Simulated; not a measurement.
Mo8P7N (cell with a defect)

Input file:

```
crystal:
  lattice:
    - [0.0, 0.0, -6.390453326]
    - [3.2410431085, -5.6136513333, 0.0]
    - [-6.4820862168, -1.0e-10, 0.0]
  atoms:
    - { symbol: Mo, position: [0.5, 0.0, 0.5] }
    - { symbol: Mo, position: [0.0, 0.0, 0.5] }
    - { symbol: Mo, position: [0.5, 0.5, 0.5] }
    - { symbol: Mo, position: [0.0, 0.5, 0.5] }
    - { symbol: Mo, position: [0.5, 0.0, 1.0] }
    - { symbol: Mo, position: [0.0, 0.0, 1.0] }
    - { symbol: Mo, position: [0.5, 0.5, 1.0] }
    - { symbol: Mo, position: [0.0, 0.5, 1.0] }
    - { symbol: "N", position: [0.25, 0.1666666667, 0.3333333333] }
    - { symbol: P, position: [0.75, 0.1666666667, 0.3333333333] }
    - { symbol: P, position: [0.25, 0.6666666667, 0.3333333333] }
    - { symbol: P, position: [0.75, 0.6666666667, 0.3333333333] }
    - { symbol: P, position: [0.25, 0.1666666667, 0.8333333333] }
    - { symbol: P, position: [0.75, 0.1666666667, 0.8333333333] }
    - { symbol: P, position: [0.25, 0.6666666667, 0.8333333333] }
    - { symbol: P, position: [0.75, 0.6666666667, 0.8333333333] }
basis:
  ecutwfc: 420
  xc_grid: 2
kpoints:
  mp_grid: { grid: [4, 5, 5], shift: [0.5, 0.0, 0.0] }
hamiltonian:
  xc: pbe
scf:
  occupations: { method: gaussian, width: 0.1 }
output:
  forces: true
  stress: false
  eigenvalues: true
  write_density: true
  write_potential: true
  elf: true
  volumetric_format: npy
relax:
  adjacent_minimum: "off"
  f_tol: 0.025
  max_steps: 45
```

Command:

```sh
dft run input.yaml --threads 4 --pin off --max-ram 10240MiB --backend cpu --events-out ev --progress --plain --runs-dir out
```

The fields are those of the run's last geometry, not of the input's.

Computed without spin polarisation.

Computed with DFT PBE, scalar-relativistic, plane waves, PAW.

Core electrons are frozen (PAW), and the valence fields are smoothed inside the atomic spheres.

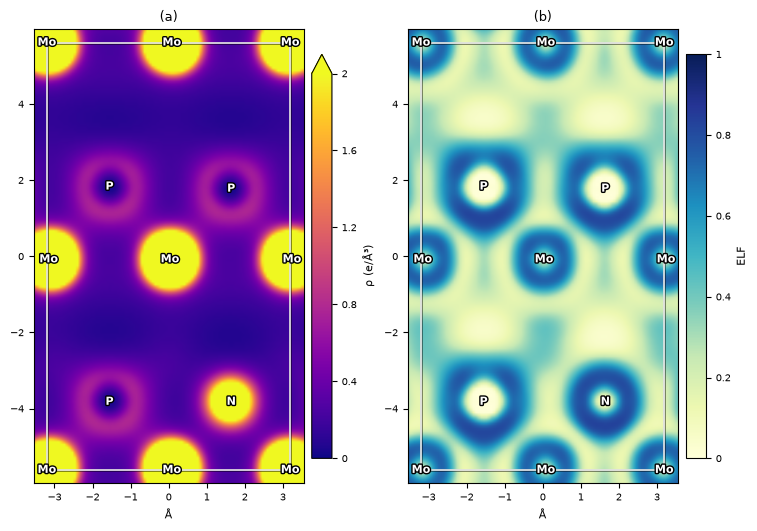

Figure 1. (a) valence charge density (pseudo); (b) ELF on the (011) plane of the calculation cell.

Interpret the plot.

The plane passes through Mo, N and P nuclei. Mo–N (2.37 Å): ρ at the midpoint is about 0.41 e/Å³; the ELF peaks at about 0.80 in the valence shell of N, 0.7 Å from its nucleus, and is about 0.20 at the midpoint. Mo–P (2.43 Å): ρ at the midpoint is about 0.57 e/Å³; the ELF peaks at about 0.80 in the valence shell of P, 0.8 Å from its nucleus, and is about 0.45 at the midpoint. Mo–P (2.49 Å): the density is about 0.51 e/Å³ at the midpoint; the ELF peaks at about 0.80 in the valence shell of P, 0.8 Å from its nucleus, and is about 0.45 at the midpoint. Between the atoms the lowest density in this plane is 0.07 e/Å³. The features right at Mo lie inside the PAW spheres, where the map follows smoothed inner orbitals and isn't to be read closely.

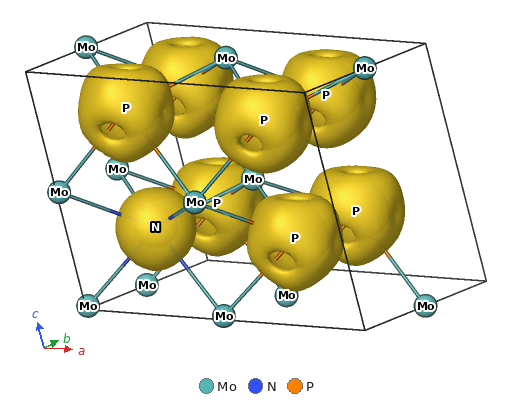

Figure 2. Isosurface of the electron localisation function at 0.7 (yellow), seen slightly off an axis. Only the valence region is drawn (cores and ρ < 0.01 e/Å³ removed). Sticks mark near contacts.

Describe the localisation domains.

The ELF exceeds this value in one region wrapped around N (its valence shell) and seven regions wrapped around P (the valence shell of each), counted in one cell of 16 atoms. Any copies at cell faces, edges or corners count once.

Does the calculation make it a metal, or give it a gap?

It has no gap at the Fermi level at this level of theory.

The PBE relaxation behind this (16 atoms in its input) took 26 s of wall time on 4 threads of AMD EPYC 7B13 (Zen 3), with a peak memory of 0.85 GiB. The host was shared, so the time is rough. The program was a development build.
